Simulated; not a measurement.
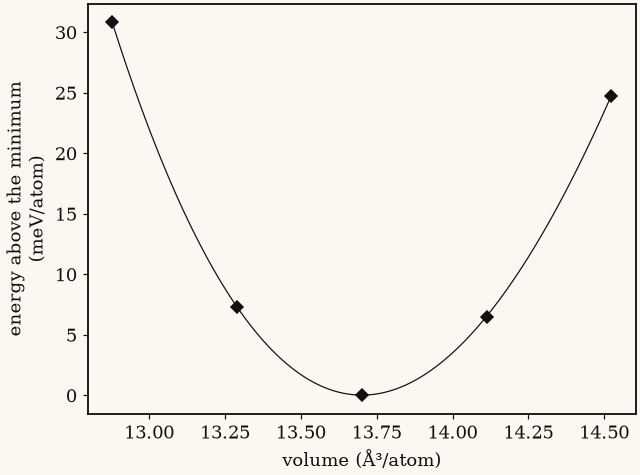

The figure shows the energy above the minimum against volume.

Calculation: third-order Birch-Murnaghan fit to density functional energies at scaled volumes of the given relaxed cell, shape and atoms relaxed at each volume (as far as symmetry leaves them free); energies count from the fitted minimum; plane waves with PAW datasets, Γ-centred k mesh. Level: PBEsol, no spin polarisation.

For which of these solids was it computed?
A. AlGaAs₂, R3m (No. 160)
B. CuO, Cccm (No. 66)
C. FeSi, P2_13 (No. 198)
D. Al₂Ru, Fddd (No. 70)

D, Al₂Ru: energy above the minimum from 0.0 meV/atom to 30.8 meV/atom, V0 13.7 Å³/atom, B0 179 GPa. The others give: AlGaAs₂, energy above the minimum from 0.0 meV/atom to 90.7 meV/atom, V0 22.76 Å³/atom, B0 70.5 GPa; FeSi, energy above the minimum from 0.0 meV/atom to 145.8 meV/atom, V0 10.67 Å³/atom, B0 238 GPa; CuO, energy above the minimum from 0.0 meV/atom to 20.3 meV/atom, V0 10.66 Å³/atom, B0 153 GPa.

For Al₂Ru, limits of the calculation: a crossing between the sampled k points may be missed.

For AlGaAs₂, limits of the calculation: a crossing between the sampled k points may be missed.

For CuO, limits of the calculation: no spin polarisation, a magnetic state may lie lower.

For FeSi, limits of the calculation: a crossing between the sampled k points may be missed; run without spin, though Fe often carries a moment.

Wall-clock times, where recorded: PBEsol relaxation (7 runs, 8 atoms), 28 to 34 s each on 2 threads; PBEsol fixed-volume relaxation (15 runs, 4 to 6 atoms), 43 s to 1.7 min each on one thread; PBEsol cell relaxation (4 runs, 4 to 8 atoms), 29 s to 2.5 min each on 1 to 2 threads. They ran on various Intel Xeon processors. This isn't a like-for-like benchmark. The hosts were shared with other jobs. The program was a development build.
